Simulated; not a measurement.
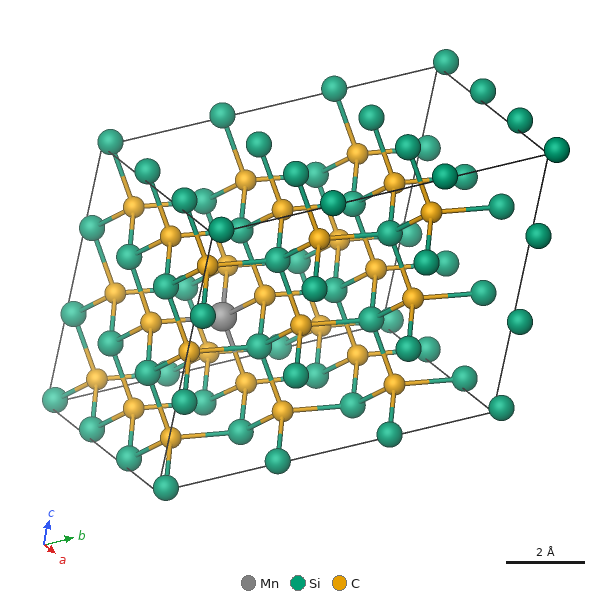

Ball-and-stick representation of a periodic structure, projected slightly off an axis. Atoms at the boundary of the supercell (the box) are drawn once for each face, edge or corner they touch. The host is SiC, in a cell of 54 sites, and the cell is neutral.

What defect is present?

Answer. Manganese on a silicon site (a substitutional impurity). It is bonded to four C in a tetrahedral arrangement at about 1.9 Å.

Electronic-structure method: DFT PBE, scalar-relativistic, plane waves, PAW. Parameters: E_cut = 420 eV, k-grid 1×1×1, Gaussian smearing of 0.01 eV, collinear spins.

Does the defective cell carry a moment?

Answer. Yes, a net moment of 1.0 μB per cell in this solution.

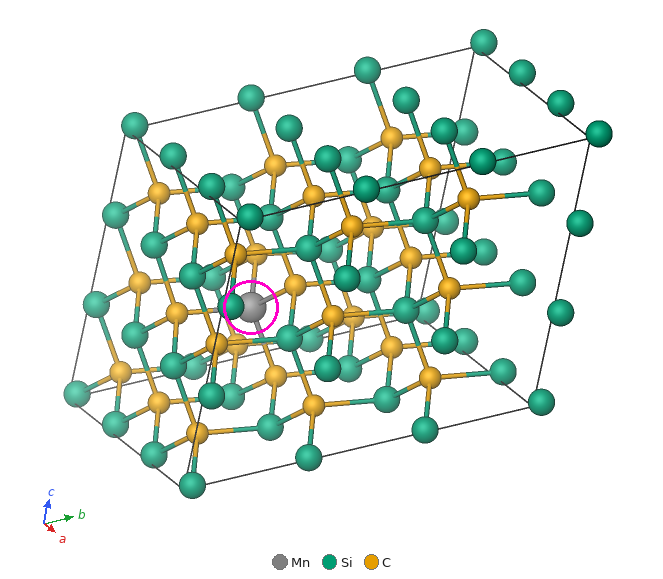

The same cell with a ring at the defect's site.

The atoms were relaxed in the host's cell with DFT PBE, scalar-relativistic, plane waves, PAW.

Cost: a run of the PBE relaxation behind this (54 atoms in its input) took 53 s on 4 threads of Arm Neoverse N1, with a peak memory of 0.97 GiB. The machine was shared, so the time is rough. The program was a development build.
